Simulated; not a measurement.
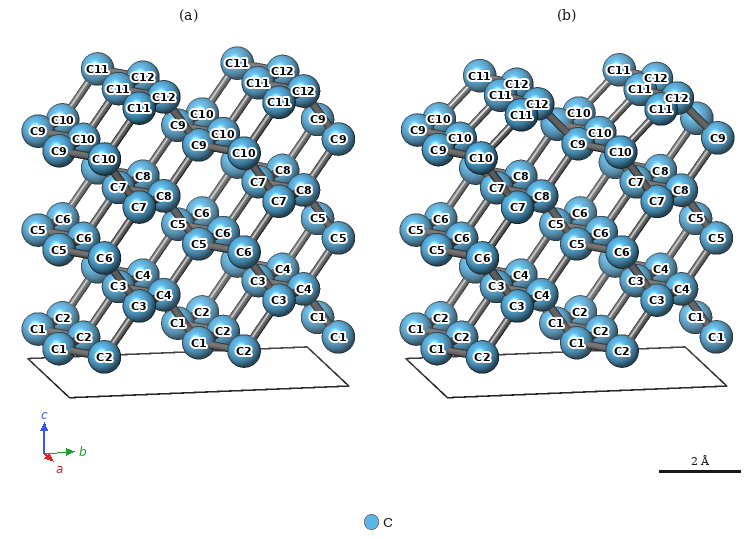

The structure of a slab of composition C (cut from the Fd-3m phase) before (left) and after (right) a constrained relaxation, at one scale.

The picture is a ball-and-stick view of the 2 × 2 repeat of the cell, outlined in the plane, without the vacuum, seen slightly off an axis.

Case: clean slab, lower half held. The slab is the (1 1 0) face of C. 6 atoms are held fixed.

Level of theory: DFT PBEsol, scalar-relativistic, plane waves, PAW. Settings: plane-wave cutoff 420 eV; k-point mesh 11 × 8 × 1; occupations gaussian; smearing width 0.05 eV; no spin polarisation; dipole correction; atoms relaxed in a fixed cell; force threshold 0.03 eV/Å; at most 70 steps.

Summarise the run.

The largest moves, 0.20 Å, are those of C11 and C12. C11 goes at 31° to the normal (−c side). The cell stays as it was. Near-neighbour distances that change, for instance: C11–C12 1.539 → 1.428 Å, C10–C11 1.539 → 1.473 Å, C7–C10 1.539 → 1.588 Å, C9–C10 1.539 → 1.500 Å. Bond angles that change, for instance: C12–C11–C12 109.5° → 123.3°, C7–C10–C11 109.5° → 100.0°, C9–C10–C9 109.5° → 113.8°. Over 5 accepted moves (6 points after the start) the energy falls by 0.873 eV per cell of the calculation. The largest force component left free by the constraints goes from 4.4 to 0.011 eV/Å. The line search rejected the trial step at point 3 of the run, counted from 0.

Run time: a run of the PBEsol relaxation behind this (12 atoms in its input) took 8.1 min (wall time) on one thread of Intel Xeon at 2.5 GHz (Skylake/Cascade Lake), with a peak memory of 0.5 GiB. Command: `dft run input.yaml --threads 1 --pin off --max-ram 2560MiB --backend cpu --events-out ev --progress --plain --runs-dir out`. The host was shared, and the program was a development build.
